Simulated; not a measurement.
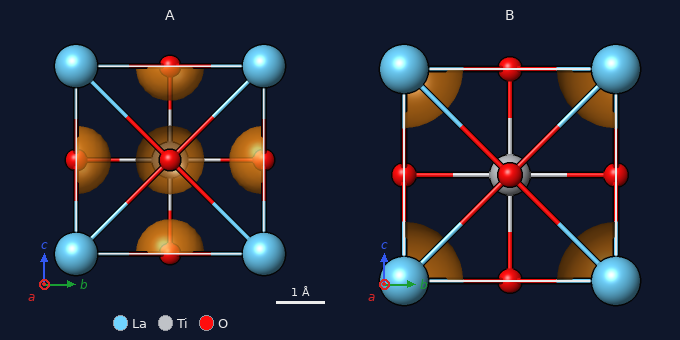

LaTiO$_{3}$: densities of the states in two energy windows, as isosurfaces (each at a level of its own) in the conventional cell.

Space group Pm-3m; the calculation finds a residual pressure of about 5 GPa at this fixed cell. It comes out metallic at this level (no spin, no Hubbard term), which in such compounds can be an artefact.

Computed with DFT PBE, scalar-relativistic, plane waves, PAW.

In a PAW calculation such maps are meaningful between the atoms, not at the nuclei.

**The windows, about the Fermi level, are −21.2 to −19.4 eV and −18.0 to −16.7 eV. Which panel shows which?**

Panel A: −21.2 to −19.4 eV, a separate group of bands (semicore or deep states), mainly O 2s (75 %) and La 5p (10 %).
Panel B: −18.0 to −16.7 eV, a separate group of bands (semicore or deep states), mainly La 5p (85 %) and O 2s (10 %).
The characters are Löwdin shares on a minimal set of atomic orbitals.

Time and hardware: of two timed runs behind this (inputs of 5 atoms), the shorter took 2.3 s of wall time and the longer 22 s, on 2 threads of Arm Neoverse N1. The hosts were shared, and the program was a development build.
